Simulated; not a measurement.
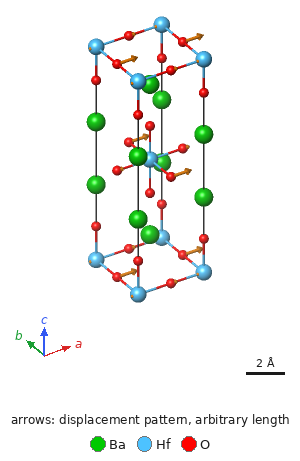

One vibrational mode of solid Ba₂HfO₄ at the zone centre. The orange arrows give the relative displacements of the atoms. Style: ball-and-stick. Shown: the conventional cell (2 times the calculation's cell), from a free direction. Lengths and directions refer to the drawn axes. Only the shorter bonds are drawn.

Theory: DFT PBEsol, scalar-relativistic, plane waves, PAW. Settings: plane-wave cutoff 420 eV; k-point mesh 8 × 8 × 8; occupations gaussian; smearing width 0.05 eV; no spin polarisation.

Frequencies are those without the non-analytic (LO–TO) term.

Q: Describe the mode and give its frequency.

A: This is the E_u mode (doubly degenerate; one member of the set is drawn) at 214 cm⁻¹, optical level 7 of 12, counted from below, infrared-active by symmetry. The Ba and O (4e) atoms hardly move; the kinetic energy is shared as O 91 %, Hf 9 %.

Timing: the PBEsol phonon run behind this took 2.1 min of wall time on 2 threads of Intel Xeon 6975P-C (Granite Rapids), with a peak memory of 0.98 GiB. The host was shared with other jobs. The program was a development build.
